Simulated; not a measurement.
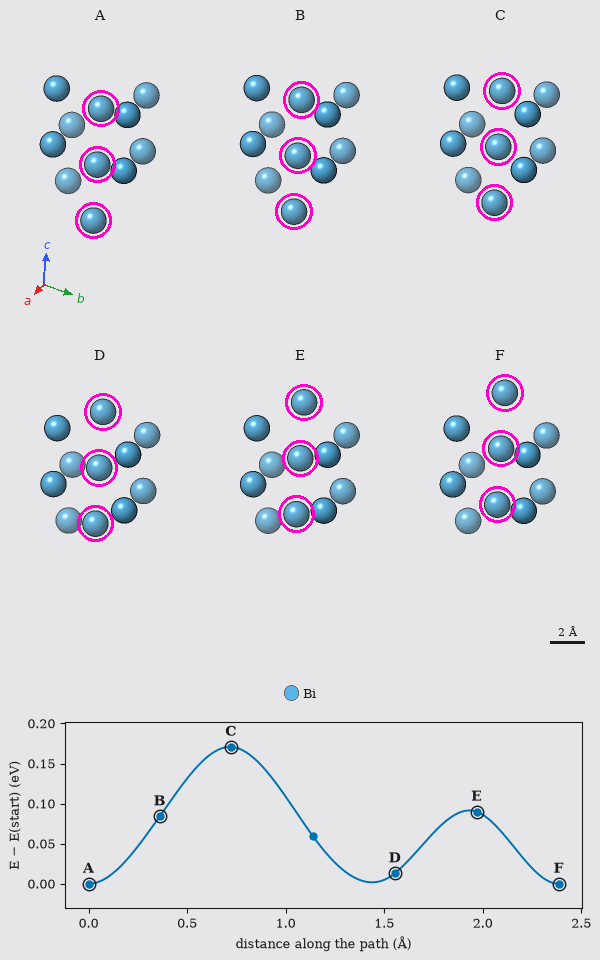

A nudged-elastic-band calculation for a 2-atom cell of Bi (set up in C2/m). Images are numbered from 0 (start) to 6 (end). Frames A to F are images 0, 1, 2, 4, 5, 6. A spheres-only model of the atoms within 4.7 Å of the middle of the path, seen slightly off an axis. The moving atom is ringed, with any periodic copies.

The calculation used DFT, PBE, all-electron LAPW, scalar-relativistic. Run with plane-wave cutoff 205 eV; k-point mesh 5 × 5 × 7; Fermi-Dirac smearing 0.05 eV; 5 movable images; climbing image.

**What happens along the path, and what is the barrier?**

The path has more than one stage, and so few images may leave a stage unresolved. A Bi atom travels furthest, 3.36 Å from end to end, along +c, on a straight line. At the highest image its nearest neighbour (Bi) is 3.13 Å away, against 3.18 Å at the start, and the surrounding atoms stand up to 0.05 Å off the mean of their end positions. The two ends have the same energy, and the highest point, image 2, lies 0.171 eV above the start. The profile has 2 maxima (images 2, 5) with a dip at image 4 (+0.013 eV), so the process runs in steps. The band converged in 4 iterations. The largest component of the band force went from 0.23 to 0.02 eV/Å. The climbing image converged on the top of the path.

Run time: the run behind this (2 atoms in its input) took 28 min on 4 threads (processor not recorded). Command: `dft run input.yaml --threads 4 --pin off --max-ram 4096MiB --backend cpu --events-out ev --progress --plain --runs-dir out`. The program was a development build.
